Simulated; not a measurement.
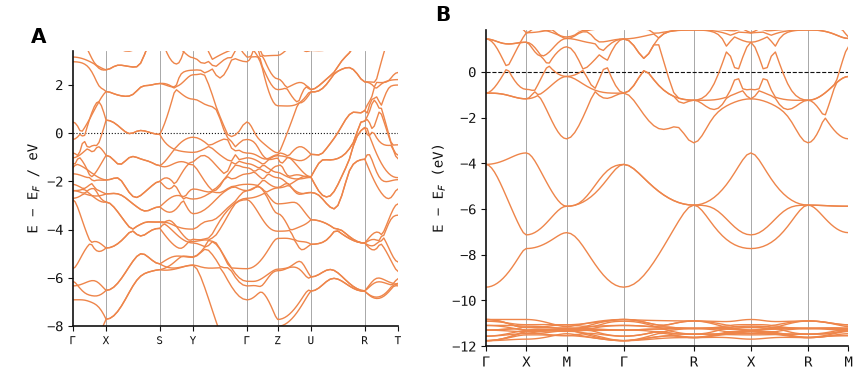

Two computed band structures (energies from the Fermi level, put mid-gap where there is a gap).

### Match each plot to its system.
1. LaTl₃, space group Pm-3m, 4 atoms in the cell; PBEsol, the program
2. IrW, space group Pmma (No. 51), 4 atoms in the cell; PBE, the program

A is 2 (IrW: metal, path Γ–X–S–Y–Γ–Z–U–R–T); B is 1 (LaTl₃: metal, path Γ–X–M–Γ–R–X–R–M).

Timing: of two timed runs behind this (inputs of 4 atoms), the shorter needed 25 s of wall time and the longer 58 s, on one thread of Arm Neoverse V2. The hosts were shared with other jobs. The program was a development build.
